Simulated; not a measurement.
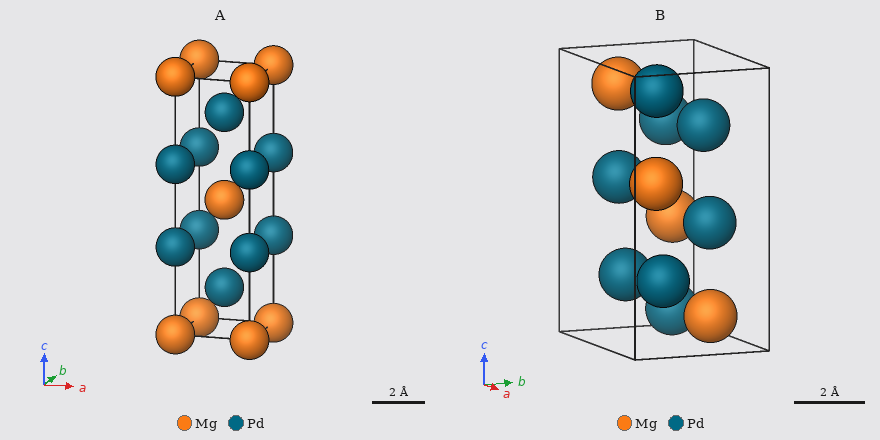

Two structures of MgPd2, each relaxed to rest (conventional cells in solid outline, small ones repeated, not to one scale). Method: DFT PBE, scalar-relativistic, plane waves, PAW, without spin polarisation.

What are A and B?

Answer. A: 6 atoms a cell on a body-centred tetragonal lattice, I4/mmm. B: 12 atoms a cell on a primitive orthorhombic lattice, Pnma.

Which polymorph is favoured?

Answer. B is lower, by 65 meV/atom at this level of theory (energies at zero smearing). Volumes: A 15.8, B 15.8 Å³/atom.

One or both may be structure types tried for this composition rather than known phases.

Of two timed runs behind this (PBE cell relaxation), the shorter took 85 s of wall time and the longer 15 min, on one thread of Intel Xeon Platinum 8375C (Ice Lake), where recorded. Some shared hosts; development build.
